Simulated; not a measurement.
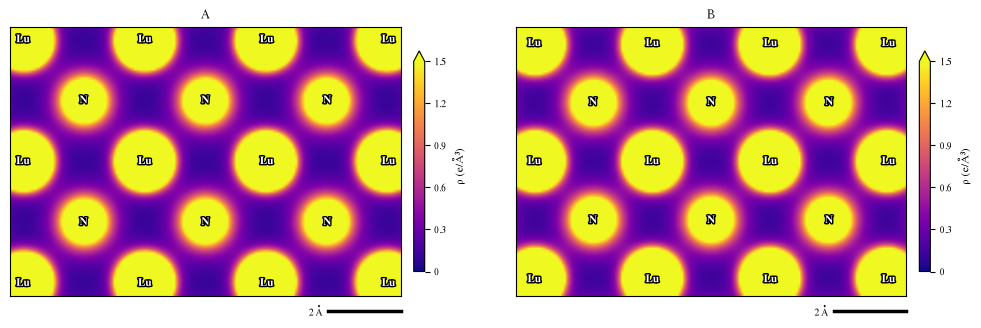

LuN. The valence pseudo-density of two cells that differ in size, on the (110) plane of each (indices in the axes of the calculation cell), at one length scale and on one colour scale; one has 12.3 and the other 13.5 Å³ an atom.

These are results of an electronic-structure code, DFT PBE, scalar-relativistic, plane waves, PAW, not measurements.

The larger cell:

```cif
data_structure
_symmetry_space_group_name_H-M 'P 1'
_symmetry_Int_Tables_number 1
_cell_length_a 3.3673
_cell_length_b 3.3673
_cell_length_c 3.3673
_cell_angle_alpha 60.000
_cell_angle_beta 60.000
_cell_angle_gamma 60.000
_cell_volume 27.00
loop_
_atom_site_label
_atom_site_type_symbol
_atom_site_fract_x
_atom_site_fract_y
_atom_site_fract_z
_atom_site_occupancy
Lu1 Lu 0.00000 0.00000 0.00000 1
N1 N 0.50000 0.50000 0.50000 1
```

The smaller cell: a = 3.263 Å, b = 3.263 Å, c = 3.263 Å, α = 60.00°, β = 60.00°, γ = 60.00°.

Question: Which panel shows the smaller cell, and what does the compression change?

Answer: Panel B is the smaller cell, by 9 % in volume. From the larger cell to the smaller, Lu–N goes from 2.38 to 2.31 Å, and the density at its midpoint from 0.39 to 0.46 e/Å³; the pressure goes from 0.0 to 19 GPa.

Wall time of the runs with 2 atoms in the input: PBE single point, 9.4 s on one thread (processor not recorded); PBE cell relaxation, 26 s on one thread of Arm Neoverse V1. Launch command: `dft run input.yaml --threads 1 --pin off --max-ram 2560MiB --backend cpu --events-out ev --progress --plain --runs-dir out`. This isn't a like-for-like benchmark. Some hosts were shared, and the program was a development build.
